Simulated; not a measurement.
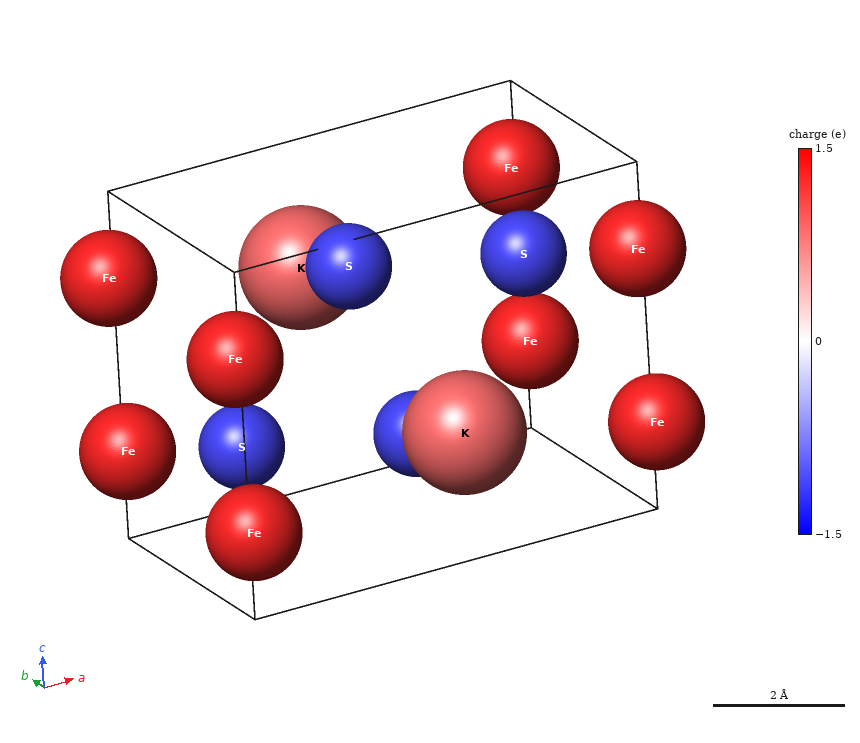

Structure drawing (spheres-only), viewed slightly off an axis. Thin lines show the simulation cell, with boundary atoms drawn in all their periodic places. The atoms of this KFeS2 cell are coloured by their Bader charge.

Method: DFT, PAW plane waves, r2SCAN+U; a basis cut at 500 eV, a 3×3×4 sampling of the Brillouin zone, Fermi-Dirac smearing of 0.1 eV, U_eff = 5.57 eV on Fe d, collinear spins. The state is antiferromagnetic.

Q: What charges do the elements carry?

A: Most positive: Fe; most negative: S. Charges: about K +0.8 e; Fe +1.2 e; S -1.0 e.

Note that this is a structure as deposited in the Crystallography Open Database, scaled to 97.0 % of the listed volume, and that it hasn't been relaxed. A calculation with the program used it as input.

At this level of theory the cell isn't at rest (compressed, at 5 GPa), so its distances can differ from those at equilibrium, the more so the softer the solid, and its magnetic state may change on relaxation.

The run behind this (8 atoms in its input) took 3.7 min on one thread (processor not recorded). Launch command: `dft run input.yaml --threads 1 --pin off --max-ram 2560MiB --backend cpu --events-out ev --progress --plain --runs-dir out`. The program was a development build.
